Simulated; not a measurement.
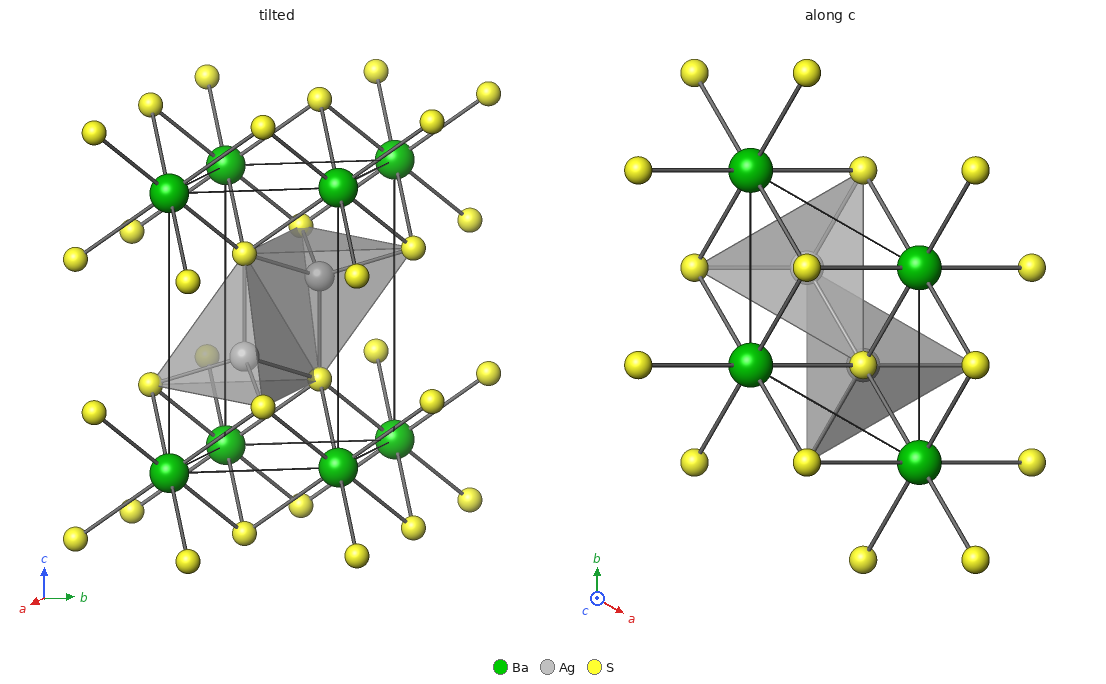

Shown here is a polyhedral view of the crystal, taken slightly off an axis and along the c axis. One conventional unit cell is framed, with atoms on its boundary repeated. Some neighbours outside the box are added. Cell: a = 4.39 Å, b = 4.39 Å, c = 7.24 Å, α = 90.00°, β = 90.00°, γ = 120.00°.

It goes back to a structure as deposited in the Crystallography Open Database, scaled to 97.5 % of the listed volume. The geometry was optimised with DFT, PAW plane waves, r2SCAN.

**Give a description of the structure.**

It has the composition BaAg$_{2}$S$_{2}$. The atoms follow space group P-3m1 (No. 164); the Bravais lattice is primitive hexagonal. Prototype: CaAl₂Si₂ type. With Z = 1, the cell contains 1 Ba, 2 Ag, 2 S. The polyhedra are AgS4 tetrahedra; they share corners and edges. Each Ba atom is coordinated by six S in an octahedral arrangement at about 3.1 Å. Ag is coordinated by four S in a tetrahedral arrangement at about 2.7 Å. Every S atom has four Ag and three Ba (about 2.7 Å to Ag, 3.1 Å to Ba) as neighbours. Some metal-metal contacts may not be counted.

Setup: DFT, PAW plane waves, r2SCAN; a cutoff energy of 500 eV, a 7×7×4 k-point grid, Fermi-Dirac smearing of 0.017 eV, no spin polarisation.

**Predict the gap.**

A semiconductor at this level, with a gap of 1.38 eV on the k-mesh.

**What net charge does each kind of atom have (Bader)?**

Ba +1.43 e; Ag +0.36 e; S -1.07 e.

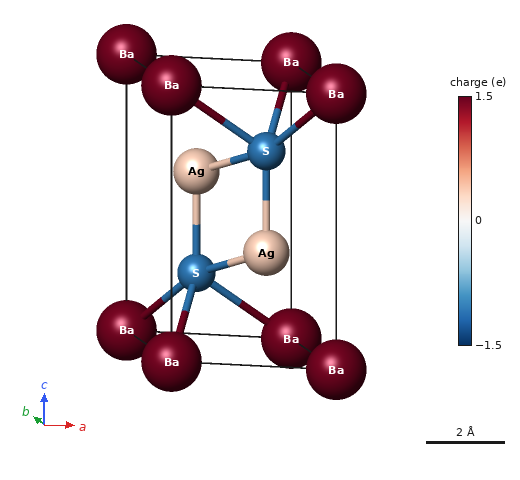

The atoms coloured by those charges. The run's cell of 5 atoms is drawn.

**Is the structure relaxed at this level of theory?**

Yes. All forces vanish to within 0.01 eV/Å. The pressure is 0.0 GPa, close to zero.

Time and hardware: the run behind this (5 atoms in its input) took 61 s (wall time) on 2 threads of Arm Neoverse V2. Launch command: `dft run input.yaml --threads 2 --pin off --max-ram 3584MiB --backend cpu --events-out ev --progress --plain --runs-dir out`. The host was shared, so the time is rough. The program was a development build.
